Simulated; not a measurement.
**ScF3: 7 runs along one coordinate**

System: ScF3 (Pm-3m, 4 atoms in the cell).
Method: DFT LDA, scalar-relativistic, plane waves, PAW, no spin polarisation.

The 7 runs differ only in the geometry, by an even scaling of the cell at fixed fractional positions. The structure derives from an entry of the Crystallography Open Database.

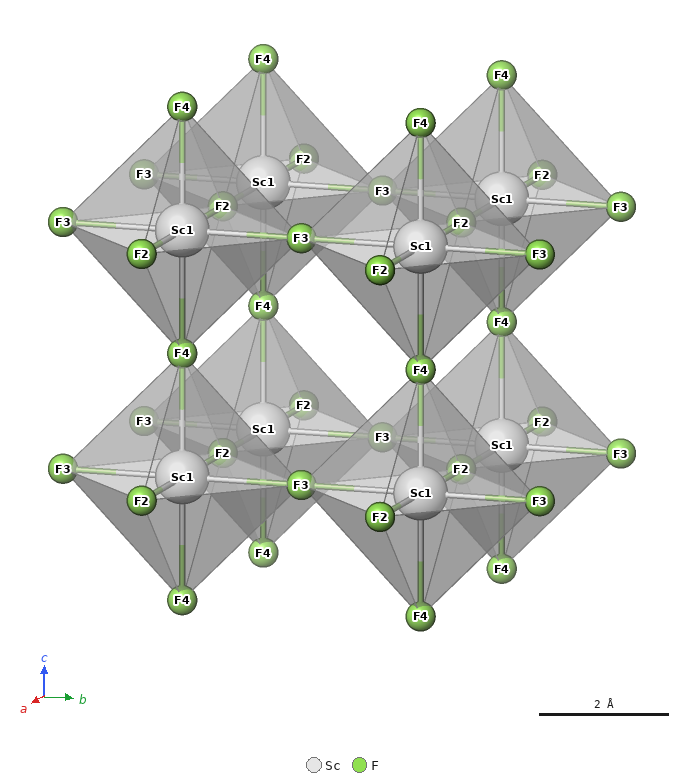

Figure 1. The structure of run 4 (polyhedral view of the cell of the calculation, seen slightly off an axis; polyhedra are completed across the faces of the cell; atoms are numbered from 1 in the order of the input). An atom can appear more than once, as a periodic image.

**Input of run 4**
```yaml
crystal:
  lattice:
    - [3.9328433112, 0.0, 0.0]
    - [0.0, 3.9328433112, 0.0]
    - [0.0, 0.0, 3.9328433112]
  atoms:
    - { symbol: Sc, position: [0.0, 0.0, 0.0] }
    - { symbol: F, position: [0.5, 0.0, 0.0] }
    - { symbol: F, position: [0.0, 0.5, 0.0] }
    - { symbol: F, position: [0.0, 0.0, 0.5] }
basis:
  ecutwfc: 420
kpoints:
  mp_grid: { grid: [6, 6, 6] }
hamiltonian:
  xc: lda
scf:
  occupations: { method: gaussian, width: 0.02 }
output:
  forces: true
  stress: true
  eigenvalues: true
```

Command:
```bash
dft run input.yaml --threads 1 --pin off --max-ram 2560MiB --backend cpu --events-out ev --progress --plain --runs-dir out
```

Lattice vectors (Å) and fractional positions of run 4:
```
   3.932843    0.000000    0.000000
   0.000000    3.932843    0.000000
   0.000000    0.000000    3.932843
Sc  0.000000  0.000000  0.000000
F   0.500000  0.000000  0.000000
F   0.000000  0.500000  0.000000
F   0.000000  0.000000  0.500000
```

Run 5 differs from it as follows:
```diff
-    - [3.9328433112, 0.0, 0.0]
-    - [0.0, 3.9328433112, 0.0]
-    - [0.0, 0.0, 3.9328433112]
+    - [4.012316103, 0.0, 0.0]
+    - [0.0, 4.012316103, 0.0]
+    - [0.0, 0.0, 4.012316103]
```

**Results, with one run withheld**

| run | volume per atom (Å³) | free energy per atom, from the lowest run given (meV) | pressure (GPa) | gap on the mesh (eV) |
| --- | --- | --- | --- | --- |
| 1 | 13.797 | 89.50 | 18.04 | 6.98 |
| 2 | 14.267 | 45.04 | 12.37 | 6.82 |
| 3 | 14.737 | 16.10 | 7.55 | 6.67 |
| 4 | 15.208 | 0.00 | 3.46 | 6.51 |
| 5 | 16.148 | ? | ? | ? |
| 6 | 16.619 | 12.01 | −5.47 | 6.07 |
| 7 | 17.246 | 39.12 | −8.25 | 5.88 |

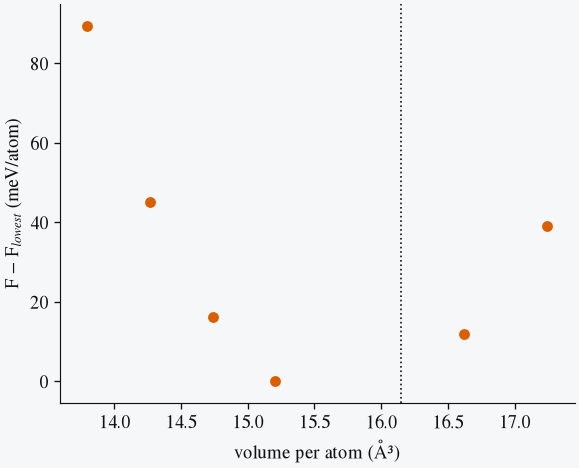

Figure 2. Free energy per atom of the runs given; the dotted line marks run 5.

Fit the runs given and predict run 5.

A cubic polynomial in V^(−2/3) (the Birch–Murnaghan form), fitted to the 6 runs given, misses them by at most 0.05 meV per atom. With x = V^(−2/3) − 0.16275 Å⁻², it reads F = −0.47207 + 2880.4 x + 4.6598e+05 x² + 5.3865e+05 x³ (meV per atom). At run 5 it gives −0.48 meV per atom, and the run itself gives −0.41. The slope of the fit gives a pressure −dF/dV of −2.96 GPa there, and the run prints −2.96 GPa. The fit has its minimum at 15.678 Å³ per atom, where V d²F/dV² gives 107 GPa: the bulk modulus at this level, since symmetry fixes the shape and the positions. The gap on the mesh goes, without turning, from 6.98 eV in run 1 to 5.88 eV in run 7; run 5 has 6.21 eV. These are gaps of this functional on this mesh, which can miss the band edges; they aren't the measured gap.

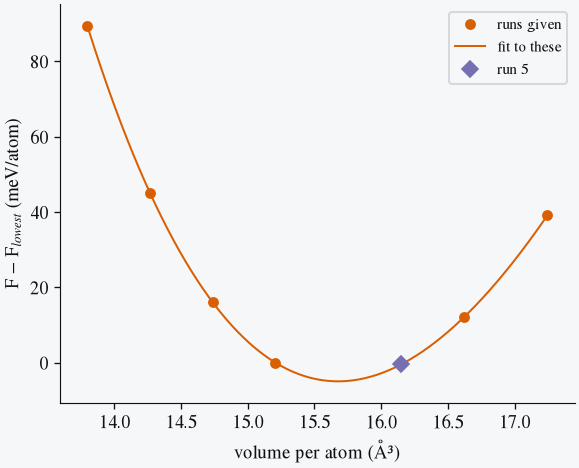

Figure 3. The fit and the withheld run.

**Output, shortened to warnings, some set-up lines, iterations and results (run 5)**
```
Basis set: ecut = 420 eV, 1237 PW (Γ)
Symmetry: 48 space group operations
k-points: 20 of 216
Initial density: superposition of atomic densities (neutral atoms: chi_scale 0, normalization atom), corrected by the library's trained network
[...]
SCF iter   1: F=—  HF=-4477.827731 eV  |F-HF|=—  |Δ(HF+E_count)|=         —  Δρ=1.81e-2  dr2=1.53e-1  ethr=1.77e-3  ⟨swp⟩=6.0  Hψ=1783  notcnv=0
SCF iter   2: F=—  HF=-4477.788927 eV  |F-HF|=—  |Δ(HF+E_count)|=   3.88e-2  Δρ=5.93e-3  dr2=9.10e-3  ethr=4.77e-4  ⟨swp⟩=2.0  Hψ=821  notcnv=0
SCF iter   3: F=—  HF=-4477.786254 eV  |F-HF|=—  |Δ(HF+E_count)|=   2.67e-3  Δρ=1.91e-3  dr2=1.33e-3  ethr=2.84e-5  ⟨swp⟩=2.1  Hψ=664  notcnv=0
SCF iter   4: F=—  HF=-4477.785859 eV  |F-HF|=—  |Δ(HF+E_count)|=   3.96e-4  Δρ=3.12e-4  dr2=4.86e-5  ethr=4.15e-6  ⟨swp⟩=2.1  Hψ=774  notcnv=0
SCF iter   5: F=—  HF=-4477.785855 eV  |F-HF|=—  |Δ(HF+E_count)|=   3.65e-6  Δρ=3.81e-5  dr2=1.30e-6  ethr=1.52e-7  ⟨swp⟩=2.0  Hψ=589  notcnv=0
SCF iter   6: F=—  HF=-4477.785857 eV  |F-HF|=—  |Δ(HF+E_count)|=   1.66e-6  Δρ=1.34e-5  dr2=1.41e-7  ethr=3.13e-10  ⟨swp⟩=5.5  Hψ=1743  notcnv=0
SCF iter   7: F=-4477.785857 eV  HF=-4477.785857 eV  |F-HF|=2.13e-8  |Δ(HF+E_count)|=   1.40e-7  Δρ=2.97e-6  dr2=7.29e-9  ethr=3.13e-10  ⟨swp⟩=4.9  Hψ=1537  notcnv=0
SCF 1 converged in 7 iterations: F = -4477.785857 eV  dr2 = 7.29e-9
SCF converged after 7 iterations
Free energy (F): -4477.785857 eV
Harris-Foulkes:  -4477.785857 eV  (|F-HF|=2.13e-8)
Internal energy: -4477.785857 eV  (E = F + TS)
E sigma→0 (E₀):  -4477.785857 eV
Fermi energy:    2.495666 eV
--- Per-component energies (eV) ---
  E_band       = -397.267146
  E_kinetic    = 876.691408
  E_local      = -3371.732346  (includes V_loc(G=0)·N_el)
  E_nonlocal   = 307.375165
  E_hartree    = 1268.702890
  E_xc         = -337.562989
  E_vxc        = -432.053102  (∫ρ·V_xc dr)
  E_paw        = -1470.586416  (= ΣΔE_a)
  E_vpaw       = -314.963218  (= ΣTr[D̂ρ^β])
  E_aug_tail   = 0.006134  (compensation charges beyond the density's cutoff)
  E_ewald      = -1751.324380
  E_core_change = 0.644678  (= ΣΔE_core)
  E_smearing   = -0.000000  (= −TS)
  E_closure    = -0.000000  (closes the sum)
  Σ components = -4477.785857   (vs F -4477.785857, Δ=0.00e0)
--- Forces (eV/Å), atoms counted from 1 ---
  atom   1  Sc    -0.00000000     0.00000000    -0.00000000
  atom   2  F     -0.00000000    -0.00000000     0.00000000
  atom   3  F      0.00000000     0.00000000     0.00000000
  atom   4  F      0.00000000     0.00000000     0.00000000
  max |Σ_I F_I| component: 2.38e-29 eV/Å
--- Stress (GPa, compression-positive) ---
       -2.962445       0.000000       0.000000
        0.000000      -2.962445       0.000000
       -0.000000       0.000000      -2.962445
  P = ⅓ Tr σ = -2.9624 GPa (-29.624 kbar)
```

Cost: 7 timed runs behind this (LDA single point; inputs of 4 atoms) needed 0.72 to 0.97 s of wall time each (median 0.85 s), on one thread of Intel Xeon 6975P-C (Granite Rapids). The hosts were shared, so the times are rough. The program was a development build.
